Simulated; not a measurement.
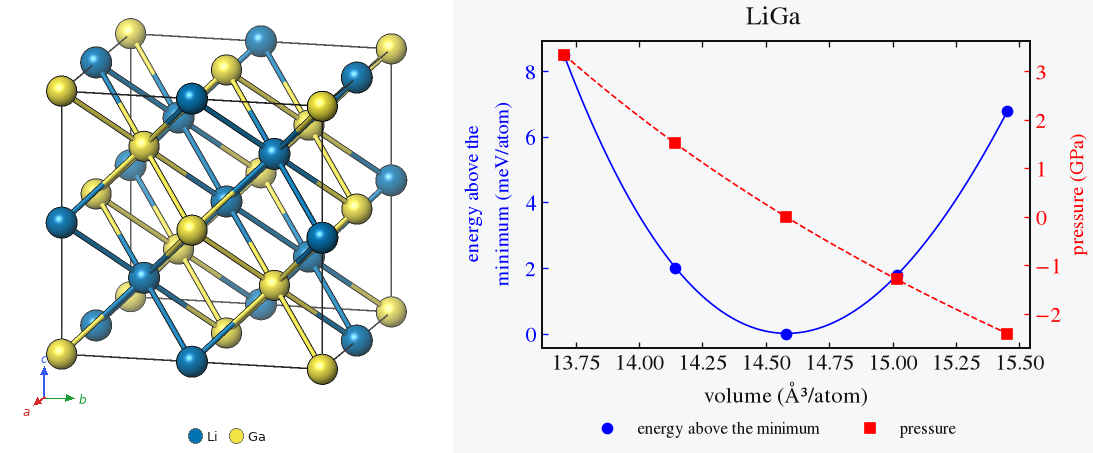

The figure shows the energy above the minimum and pressure against volume for LiGa, space group Fd-3m (No. 227). The conventional cell is drawn beside the plot.

The given structure:
```
CELL_PARAMETERS angstrom
0.00000 3.07787 3.07787
3.07787 0.00000 3.07787
3.07787 3.07787 0.00000
ATOMIC_POSITIONS crystal
Li 0.00000 0.00000 0.00000
Li 0.25000 0.25000 0.25000
Ga 0.50000 0.50000 0.50000
Ga 0.75000 0.75000 0.75000
```

Calculation: third-order Birch-Murnaghan fit to density functional energies at scaled volumes of the given relaxed cell, shape and atoms relaxed at each volume (as far as symmetry leaves them free); energies count from the fitted minimum; plane waves with PAW datasets, Γ-centred k mesh. Level: PBEsol, no spin polarisation.

wave cutoff 420 eV; k mesh 12×12×12; occupations Gaussian; smearing width 0.1 eV.

Give the fitted equation-of-state parameters.

Answer. A third-order Birch–Murnaghan fit gives V0 = 14.58 Å³/atom, B0 = 46.2 GPa and B′ = 4.2.

Read off the course of the pressure.

Answer. It falls from 3.34 GPa at volume 13.704 Å³/atom to −2.41 GPa at 15.453 Å³/atom, and changes sign near 14.58 Å³/atom.

Wall-clock times with 4 atoms in the input, where recorded: PBEsol single point (4 runs), 4.5 to 7.6 s each; PBEsol cell relaxation, 21 s. They ran on one thread of Arm Neoverse V1. Each time covers all that its run computed. The hosts were shared, and the program was a development build.
